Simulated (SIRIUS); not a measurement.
**A series of single points on CoO**

System: CoO (Fm-3m, 2 atoms in the cell).
Method: Kohn-Sham DFT of a periodic cell, PBEsol, dojo-sr-pbesol-0.4.1-standard, spin-polarised (SIRIUS 7.12.0).

The 7 runs differ only in the geometry, by an even scaling of the cell at fixed fractional positions. The structure derives from an entry of the Crystallography Open Database.

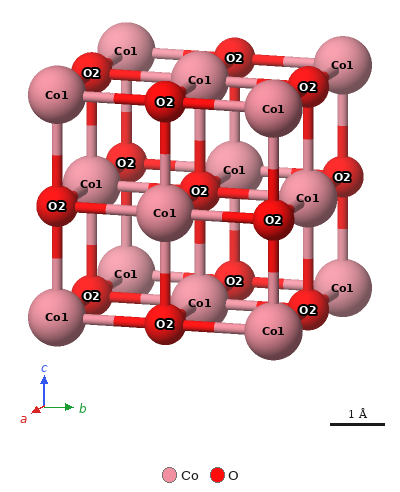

Figure 1. The structure of run 4 (ball-and-stick view of the cell 4 times as large as that of the calculation, set on its symmetry axes, seen slightly off an axis; atoms are numbered from 1 in the order of the input). An atom can appear more than once, as a periodic image.

### Input of run 4
```
{
  "control": {
    "processing_unit": "cpu",
    "verbosity": 2,
    "num_bands_to_print": 19,
    "print_forces": true,
    "print_stress": true
  },
  "parameters": {
    "electronic_structure_method": "pseudopotential",
    "xc_functionals": ["XC_GGA_X_PBE_SOL", "XC_GGA_C_PBE_SOL"],
    "gk_cutoff": 9.8,
    "pw_cutoff": 19.6,
    "ngridk": [11, 11, 11],
    "shiftk": [0, 0, 0],
    "smearing": "fermi_dirac",
    "smearing_width": 0.0018374661,
    "num_bands": 19,
    "num_mag_dims": 1,
    "num_dft_iter": 100,
    "energy_tol": 1e-08,
    "density_tol": 1e-06
  },
  "iterative_solver": {
    "type": "davidson",
    "min_tolerance": 1e-10
  },
  "mixer": {
    "type": "anderson",
    "beta": 0.5,
    "max_history": 8
  },
  "settings": {
    "tol_ne": 1e-10,
    "pseudo_grid_cutoff": 6.5,
    "smooth_initial_mag": true
  },
  "unit_cell": {
    "lattice_vectors": [
      [0.0, 4.02795123464, 4.02795123464],
      [4.02795123464, 0.0, 4.02795123464],
      [4.02795123464, 4.02795123464, 0.0]
    ],
    "atom_coordinate_units": "lattice",
    "atom_types": ["Co", "O"],
    "atom_files": {
      "O": "O.json",
      "Co": "Co.json"
    },
    "atoms": {
      "Co": [
        [0.0, 0.0, 0.0, 0.0, 0.0, 2.0]
      ],
      "O": [
        [0.5, 0.5, 0.5, 0.0, 0.0, 0.0]
      ]
    }
  }
}
```

Command:
```bash
upf_to_json O.upf
upf_to_json Co.upf
OMP_NUM_THREADS=4 sirius.scf --input=sirius.json --output=out.json --task=0
```

Lattice vectors (Å) and fractional positions of run 4:
```
   0.000000    2.131500    2.131500
   2.131500    0.000000    2.131500
   2.131500    2.131500    0.000000
Co  0.000000  0.000000  0.000000
O   0.500000  0.500000  0.500000
```

Run 2 differs from it as follows:
```diff
-      [0.0, 4.02795123464, 4.02795123464],
-      [4.02795123464, 0.0, 4.02795123464],
-      [4.02795123464, 4.02795123464, 0.0]
+      [0.0, 3.973512787922, 3.973512787922],
+      [3.973512787922, 0.0, 3.973512787922],
+      [3.973512787922, 3.973512787922, 0.0]
```

### Results, with one run withheld

| run | volume per atom (Å³) | free energy per atom, from the lowest run given (meV) | pressure (GPa) |
| --- | --- | --- | --- |
| 1 | 9.103 | 0.00 | −0.65 |
| 2 | 9.297 | ? | ? |
| 3 | 9.490 | 10.36 | −7.85 |
| 4 | 9.684 | 21.77 | −11.12 |
| 5 | 9.878 | 37.00 | −14.13 |
| 6 | 10.071 | 55.69 | −16.86 |
| 7 | 10.265 | 77.51 | −19.29 |

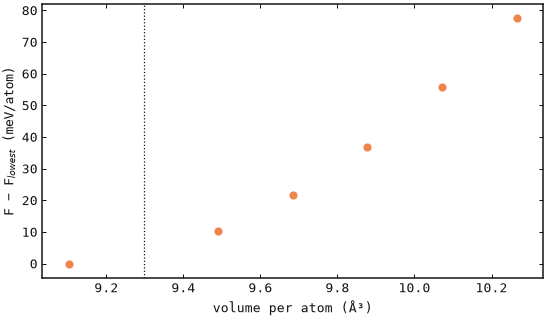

Figure 2. Free energy per atom of the runs given; the dotted line marks run 2.

Estimate the energy of run 2 from the others.

A cubic polynomial in V^(−2/3) (the Birch–Murnaghan form), fitted to the 6 runs given, misses them by at most 0.05 meV per atom. With x = V^(−2/3) − 0.21932 Å⁻², it reads F = 25.527 − 4943 x + 2.4523e+05 x² − 6.053e+05 x³ (meV per atom). At run 2 it gives 2.98 meV per atom, and the run itself gives 3.01. The slope of the fit gives a pressure −dF/dV of −4.33 GPa there, and the run prints −4.39 GPa. The two needn't agree exactly: the fit is approximate, and the printed stress carries an error of its own. The fit has no minimum inside this range.

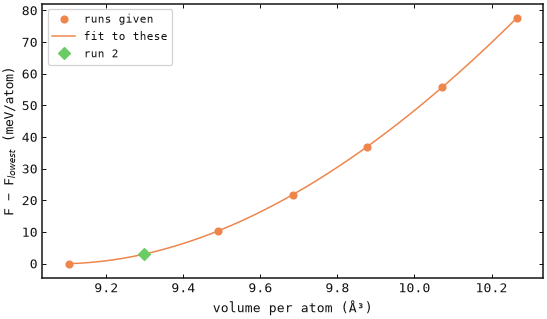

Figure 3. The fit and the withheld run.

### Some lines of the output (run 2)
```
[...]
[find] Efermi                         :       0.54576958
[find] Total energy                   :    -169.26926184 (Ha),    -338.53852368 (Ry)
[find] Free energy (E-TS)             :    -169.27040169 (Ha),    -338.54080338 (Ry)
[find] Efermi                         :       0.54574619
[find] Total energy                   :    -169.26926097 (Ha),    -338.53852194 (Ry)
[find] Free energy (E-TS)             :    -169.27040172 (Ha),    -338.54080344 (Ry)
[find] Efermi                         :       0.54573748
[find] Total energy                   :    -169.26926097 (Ha),    -338.53852195 (Ry)
[find] Efermi                         :       0.54573689
[find] Total energy                   :    -169.26926100 (Ha),    -338.53852199 (Ry)
[find] Efermi                         :       0.54573801
[find] Total energy                   :    -169.26926100 (Ha),    -338.53852200 (Ry)
[find] Efermi                         :       0.54573765
[find] Efermi                         :       0.54573769
```

Timing: 7 timed runs behind this (PBEsol single point; inputs of 2 atoms) needed 39 to 60 s of wall time each (median 40 s), on 4 threads of Intel Xeon Platinum 8259CL (Skylake/Cascade Lake). The hosts were shared with other jobs, which can slow a run.
